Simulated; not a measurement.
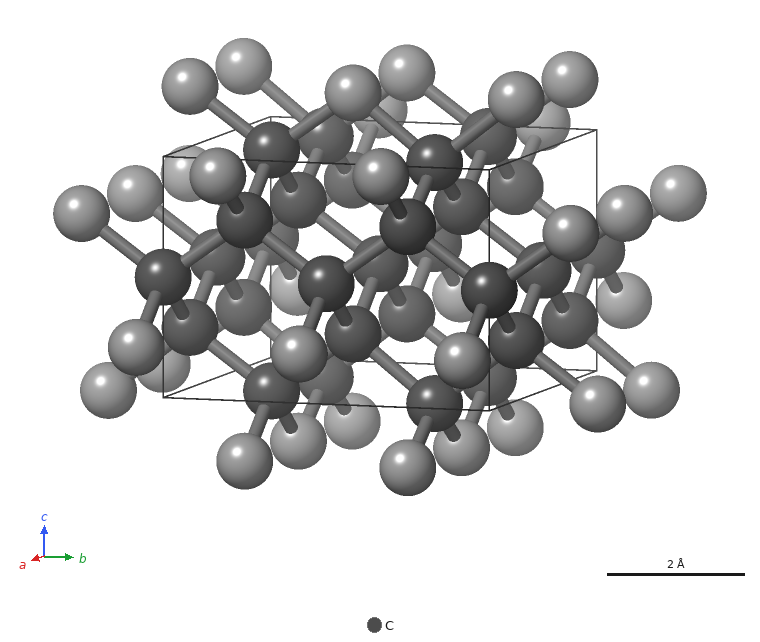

Fig. 1: The input geometry (ball-and-stick view of the cell 2 times as large as that of the calculation, set on its symmetry axes, seen slightly off an axis; neighbours outside the cell are drawn fainter).

## Single-point calculation, with input and output: C

- system: C (Cmm2, 8 atoms in the cell)
- method: DFT, PBE, plane waves, PAW, no spin polarisation

The structure derives from an entry of the Crystallography Open Database. Some settings of this run were made unusual or wrong on purpose.

**Input file**
```yaml
crystal:
  lattice:
    - [3.5668, 0.0, 0.0]
    - [0.0, -3.5668, 0.0]
    - [0.0, 0.0, -3.5668]
  atoms:
    - { symbol: C, position: [0.5, 0.0, -0.0252327016] }
    - { symbol: C, position: [0.0, 0.5, 0.0] }
    - { symbol: C, position: [0.0, 0.0, 0.5] }
    - { symbol: C, position: [0.5, 0.5, 0.5] }
    - { symbol: C, position: [0.75, 0.75, 0.75] }
    - { symbol: C, position: [0.25, 0.25, 0.75] }
    - { symbol: C, position: [0.25, 0.75, 0.25] }
    - { symbol: C, position: [0.75, 0.25, 0.25] }
basis:
  ecutwfc: 420
kpoints:
  mp_grid: { grid: [6, 6, 6] }
hamiltonian:
  xc: pbe
scf:
  occupations: { method: gaussian, width: 0.05 }
  mixing: { algorithm: broyden, beta: 1.0, ndim: 1, preconditioner: none }
  max_iter: 75
output:
  forces: true
  eigenvalues: true
  stress: true
```

Run on 2 threads of Intel Xeon (Granite Rapids), 192 GiB of memory available, shared host.

Run as:
```bash
dft run input.yaml --threads 2 --pin off --max-ram 5120MiB --backend cpu --events-out ev --progress --plain --runs-dir out
```

**Output**
```
Engine: dft, x86_64-unknown-linux-gnu
Pseudopotentials: kind: paw
Pseudopotential: C, paw, valence charge 4, recommended cutoff 420 eV (normal), C.paw
Functional definition: PBE
  parameter kappa = 0.804
  parameter beta = 0.06672455060314922
  exchange = pbe_x(kappa = kappa, mu = beta*pi^2/3)
  correlation = pbe_c(beta = beta)
Crystal: 8 atoms, lattice volume = 45.377 Å³
Basis set: ecut = 420 eV, 895 PW (Γ), exchange–correlation on 48×48×48 points (8 copies of the dense FFT grid, shifted against one another)
Bands: 24, of which v1, the nominal top of the filled ones, is band 16 counted from 1 (15 counted from 0)
Symmetry: 4 space group operations
Space group: Cmm2 (ITA 35), of the structure as read, at distance tolerance 3.6e-5 Å
k-points: 52 of 216 (time reversal used)
Non-local potential: C, projectors of the file, l = 0: 2, l = 1: 2, l = 2: 1
PAW form: soft (Blöchl's): semilocal exchange-correlation on the pseudo side does not see the compensation charge
PAW one-centre angular grid: C, 110 points (default); XC on 64 Gauss nodes
Initial density: superposition of atomic densities (neutral atoms: chi_scale 0, normalization atom), corrected by the library's trained network
Initial wavefunctions: pseudopotential atomic-orbital guess
Functional: x = pbe(κ = 0.804, μ = 0.2195149727645171), c = pbe(β = 0.06672455060314922)
SCF iter   1: F=—  HF=-2006.283116 eV  |F-HF|=—  |Δ(HF+E_count)|=         —  Δρ=2.03e-3  dr2=6.21e-4  ethr=1.77e-3  ⟨swp⟩=5.5  Hψ=6056  notcnv=0  defer=4
SCF iter   2: F=—  HF=-2006.283604 eV  |F-HF|=—  |Δ(HF+E_count)|=   4.88e-4  Δρ=6.69e-4  dr2=2.48e-4  ethr=1.94e-6  ⟨swp⟩=2.1  Hψ=2499  notcnv=0  defer=23  κ⁻¹=1.0e0(r=1)
SCF iter   3: F=—  HF=-2006.283554 eV  |F-HF|=—  |Δ(HF+E_count)|=   4.98e-5  Δρ=4.16e-4  dr2=1.04e-4  ethr=7.75e-7  ⟨swp⟩=2.0  Hψ=1900  notcnv=0  defer=7  κ⁻¹=1.0e0(r=1)
automatic band count: iteration 3 solves 23 bands in place of 24: the levels show a gap, and the empty bands left out lie too high to hold charge; the band table lists the bands solved (type scf.n_extra_bands for more)
SCF iter   4: F=—  HF=-2006.283523 eV  |F-HF|=—  |Δ(HF+E_count)|=   3.11e-5  Δρ=6.88e-5  dr2=2.23e-6  ethr=3.26e-7  ⟨swp⟩=2.0  Hψ=1817  notcnv=0  defer=7  κ⁻¹=1.0e0(r=1)
SCF iter   5: F=—  HF=-2006.283523 eV  |F-HF|=—  |Δ(HF+E_count)|=   4.58e-7  Δρ=4.96e-5  dr2=1.14e-6  ethr=6.97e-9  ⟨swp⟩=2.0  Hψ=1913  notcnv=0  defer=7  κ⁻¹=1.0e0(r=1)
SCF iter   6: F=—  HF=-2006.283523 eV  |F-HF|=—  |Δ(HF+E_count)|=   5.44e-8  Δρ=4.26e-5  dr2=9.67e-7  ethr=3.57e-9  ⟨swp⟩=2.0  Hψ=1924  notcnv=0  defer=7  κ⁻¹=1.0e0(r=1)
SCF iter   7: F=—  HF=-2006.283523 eV  |F-HF|=—  |Δ(HF+E_count)|=   1.84e-7  Δρ=2.48e-5  dr2=4.00e-7  ethr=3.02e-9  ⟨swp⟩=2.0  Hψ=1884  notcnv=0  defer=7  κ⁻¹=1.0e0(r=1)
SCF iter   8: F=—  HF=-2006.283523 eV  |F-HF|=—  |Δ(HF+E_count)|=   2.52e-8  Δρ=2.94e-5  dr2=4.91e-7  ethr=1.25e-9  ⟨swp⟩=2.0  Hψ=1912  notcnv=0  defer=7  κ⁻¹=1.0e0(r=1)
SCF iter   9: F=—  HF=-2006.283522 eV  |F-HF|=—  |Δ(HF+E_count)|=   9.37e-8  Δρ=1.79e-5  dr2=1.84e-7  ethr=1.25e-9  ⟨swp⟩=2.0  Hψ=1908  notcnv=0  defer=7  κ⁻¹=1.0e0(r=1)
SCF iter  10: F=—  HF=-2006.283522 eV  |F-HF|=—  |Δ(HF+E_count)|=   1.84e-8  Δρ=1.90e-5  dr2=2.42e-7  ethr=3.13e-10  ⟨swp⟩=8.4  Hψ=4933  notcnv=0  κ⁻¹=1.0e0(r=1)
SCF iter  11: F=—  HF=-2006.283522 eV  |F-HF|=—  |Δ(HF+E_count)|=   4.48e-8  Δρ=1.34e-5  dr2=1.07e-7  ethr=5.74e-10  ⟨swp⟩=2.0  Hψ=1866  notcnv=0  κ⁻¹=1.0e0(r=1)
SCF iter  12: F=—  HF=-2006.283522 eV  |F-HF|=—  |Δ(HF+E_count)|=   4.97e-9  Δρ=1.42e-5  dr2=1.19e-7  ethr=3.13e-10  ⟨swp⟩=5.0  Hψ=3854  notcnv=0  κ⁻¹=1.0e0(r=1)
SCF iter  13: F=-2006.283522 eV  HF=-2006.283522 eV  |F-HF|=4.79e-8  |Δ(HF+E_count)|=   2.05e-8  Δρ=9.05e-6  dr2=5.51e-8  ethr=3.13e-10  ⟨swp⟩=2.8  Hψ=4164  notcnv=0
SCF 1 converged in 13 iterations: F = -2006.283522 eV  dr2 = 5.51e-8
  greatest PAW one-centre occupation: 0.647 electrons in one spin orbital (limit 2), on the C atom at site 5 (counted from 0), in its partial waves of l = 0
```

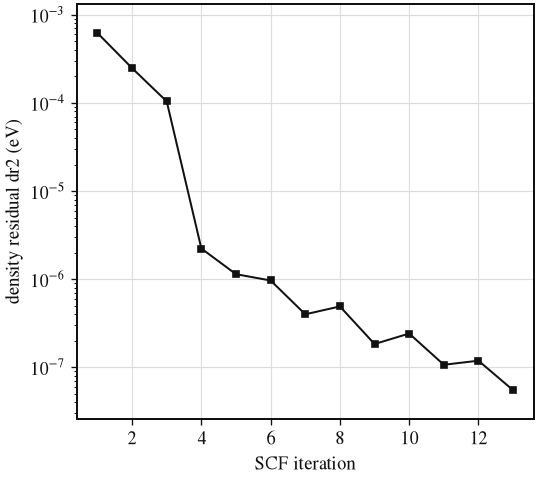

Fig. 2: Convergence of the self-consistent field: density residual dr2 against the SCF iteration. The residual falls almost steadily, with no more than small rises.

```
SCF converged after 13 iterations
Stability not checked: this state was not tested for a lower state beside it, because the mixer in use, unlike msr1, does not test its closes by its own steps (another_mixer; see scf.mixing.algorithm and scf.lower_state_search)
Free energy (F): -2006.283522 eV
Harris-Foulkes:  -2006.283522 eV  (|F-HF|=4.79e-8)
Internal energy: -2006.283522 eV  (E = F + TS)
E sigma→0 (E₀):  -2006.283522 eV
Fermi energy:    15.546771 eV
--- Per-component energies (eV) ---
  E_band       = 138.695040
  E_kinetic    = 738.338684
  E_local      = -490.655601  (includes V_loc(G=0)·N_el)
  E_nonlocal   = 213.404470
  E_hartree    = 107.395215
  E_xc         = -389.746561
  E_vxc        = -483.853481  (∫ρ·V_xc dr)
  E_paw        = -793.797825  (= ΣΔE_a)
  E_vpaw       = -53.329487  (= ΣTr[D̂ρ^β])
  E_aug_tail   = 0.000069  (compensation charges beyond the density's cutoff)
  E_ewald      = -1391.221974
  E_smearing   = -0.000000  (= −TS)
  E_closure    = -0.000000  (closes the sum)
  Σ components = -2006.283522   (vs F -2006.283522, Δ=0.00e0)
--- Forces (eV/Å), atoms counted from 1 ---
  atom   1  C     -0.00000000     0.00000000    -3.95656954
  atom   2  C     -0.00000000     0.00000000    -0.52378366
  atom   3  C     -0.00000000     0.00000000     0.58768758
  atom   4  C     -0.00000000     0.00000000     0.58768758
  atom   5  C      0.33770202     0.33770202     0.90046390
  atom   6  C     -0.33770202    -0.33770202     0.90046390
  atom   7  C      0.18340962    -0.18340962     0.75203507
  atom   8  C     -0.18340962     0.18340962     0.75203507
  max |Σ_I F_I| component: 1.99e-5 eV/Å
--- Stress (GPa, compression-positive) ---
        2.863073       0.989468       0.000000
        0.989468       2.863073       0.000000
        0.000000      -0.000000       2.078254
  P = ⅓ Tr σ = 2.6015 GPa (26.015 kbar)
--- Band table (eV; the first three rows and the last of 52) ---
  k-point 0: bands = ["-8.1750", "0.2278", "0.3655", "0.5419", "0.5450", "0.6940", "0.8605", "6.7966", "6.9891", "7.0025", "7.0117", "7.0317", "7.2013", "12.9769", "13.3330", "13.6640", "17.6220", "17.7897", "18.0782", "18.0880", "18.1834", "18.3021", "18.7152"]
  k-point 1: bands = ["-7.9197", "-1.9896", "0.5141", "0.6844", "0.7006", "0.8620", "3.3352", "6.4129", "6.4876", "6.5147", "6.5576", "7.1335", "7.3574", "12.1450", "12.6623", "12.7169", "17.4964", "18.5198", "18.6788", "19.0897", "19.1390", "19.3077", "19.3417"]
  k-point 2: bands = ["-7.1598", "-4.1428", "0.8673", "1.0649", "1.0846", "1.2754", "5.4916", "5.4975", "5.5126", "5.5224", "6.1513", "7.8415", "8.0865", "10.5755", "10.9368", "11.0901", "17.4400", "18.2215", "21.0756", "21.1462", "21.4929", "21.5412", "21.7246"]
  k-point 51: bands = ["-2.5976", "-2.5120", "-2.3017", "-2.2297", "-0.2376", "-0.0695", "-0.0483", "0.1452", "9.9310", "10.3406", "10.4539", "10.4897", "10.5187", "10.5478", "10.7199", "11.0766", "20.9674", "21.1205", "21.7532", "21.7577", "21.7883", "21.8007", "21.9652"]
```

**What the run reported**

- outcome: converged
- space group (tolerance 0.01 Å): Cmm2 (35)
- electrons treated: 32
- free energy: −2006.2835 eV
- Fermi energy: 15.547 eV
- gap on the k-point mesh: 3.77 eV
- pressure: 2.60 GPa
- largest force (length of the vector): 3.957 eV/Å
- wall time: 2 s (CPU time 3.8 s)
- peak memory: 0.36 GiB

**Remarks**

A setting was made wrong on purpose: mixing far too strong (`scf.mixing`). It hardly changed the energy here: the run converged to that of the sound run within 1 meV per atom.
